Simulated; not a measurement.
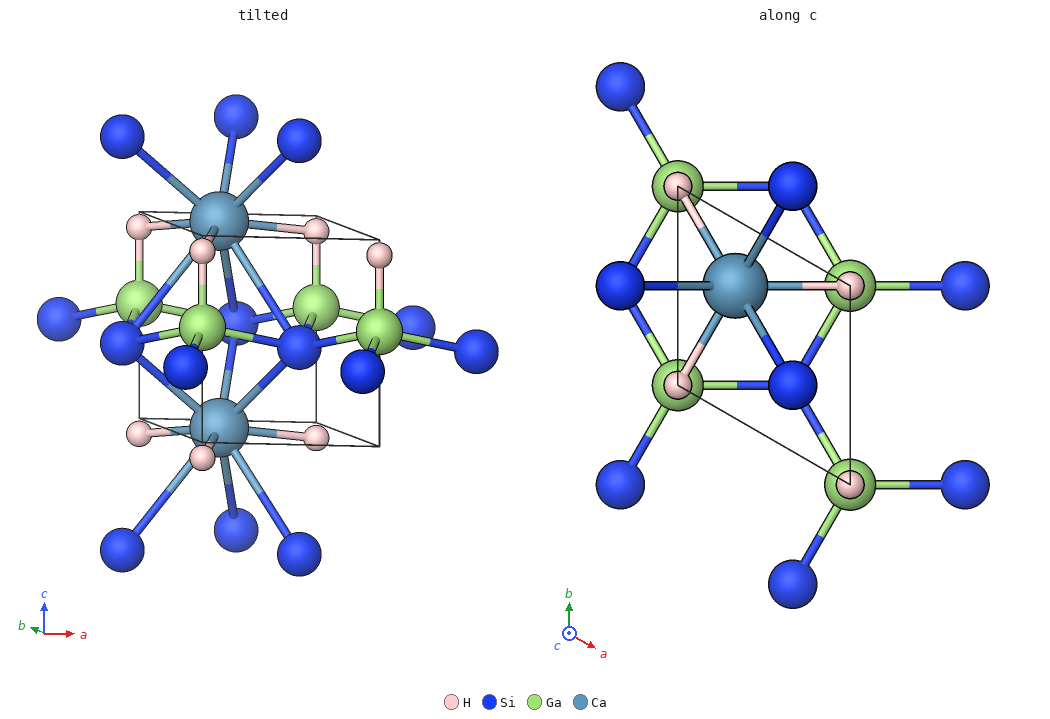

Ball-and-stick representation of a periodic structure, projected slightly off an axis and along the c axis. The conventional unit cell is outlined; an atom on or near a face, edge or corner is repeated at each equivalent position. Some atoms of the next cells are drawn as well. Cell: a = 4.08 Å, b = 4.08 Å, c = 4.75 Å, α = 90.00°, β = 90.00°, γ = 120.00°.

Note that this is a structure as deposited in the Crystallography Open Database, scaled to 99.5 % of the listed volume, and that it hasn't been relaxed. The program was used for an electronic-structure calculation on it.

> Give a description of the structure.

The formula is CaGaSiH. The atoms follow space group P3m1 (No. 156); the Bravais lattice is primitive hexagonal. Content of the cell: 1 Ca, 1 Ga, 1 Si, 1 H (Z = 1). About every H there are three Ca and one Ga in a distorted tetrahedral arrangement (about 2.4 Å to Ca, 1.8 Å to Ga). Si is linked to six Ca and three Ga (about 3.1 to 3.6 Å to Ca, 2.4 Å to Ga). Ga is linked to three Si and one H in a distorted tetrahedral arrangement (about 2.4 Å to Si, 1.8 Å to H). With all bonds counted the structure is a three-dimensional framework. Leaving out the bonds to Ca, what remains is GaSiH layers parallel to (001).

The calculation used DFT, PAW plane waves, PBE, with an energy cutoff of 420 eV, k-point mesh 7×7×6, Methfessel-Paxton smearing of 0.011 eV, no spin polarisation.

> Is the electronic structure metallic or gapped?

A semiconductor at this level, with a gap of 0.35 eV on the k-mesh.

> How charged are the atoms, by the Bader scheme?

Ca +1.39 e; Ga +0.08 e; Si -0.89 e; H -0.58 e.

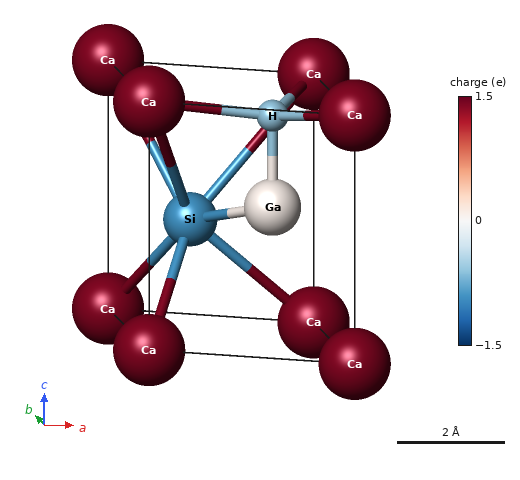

The atoms coloured by those charges. The run's cell of 4 atoms is drawn, so axes and origin can differ from the first picture.

> Is the structure in equilibrium?

No. The largest force is 0.04 eV/Å, on H. The pressure is 0.4 GPa, so the cell would expand.

The run behind this (4 atoms in its input) took 45 s of wall time on one thread (processor not recorded). The program was a development build.
